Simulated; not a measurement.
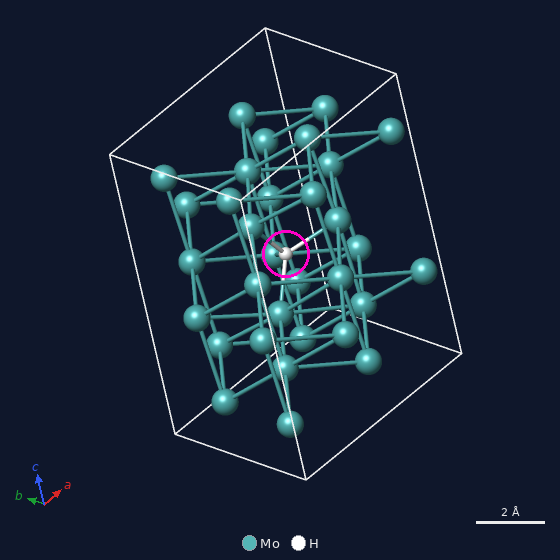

Shown here is a ball-and-stick view of the crystal, taken slightly off an axis. The lines enclose the supercell; boundary atoms appear with their images. The host is Mo, in a cell of 32 sites, and the cell is neutral. A ring marks the defect's site.

Question: Where does the cell differ from the host, and how?

Answer: An interstitial hydrogen atom. It is bonded to four Mo in a distorted tetrahedral arrangement at about 1.8 Å. Some metal-metal contacts may not be counted.

The atoms were relaxed in the host's cell with DFT PBE, scalar-relativistic, plane waves, PAW.

Time and hardware: the PBE relaxation behind this (33 atoms in its input) took 12 min (wall time) on 4 threads of Arm Neoverse V2, with a peak memory of 4.9 GiB. The machine was shared, and the program was a development build.
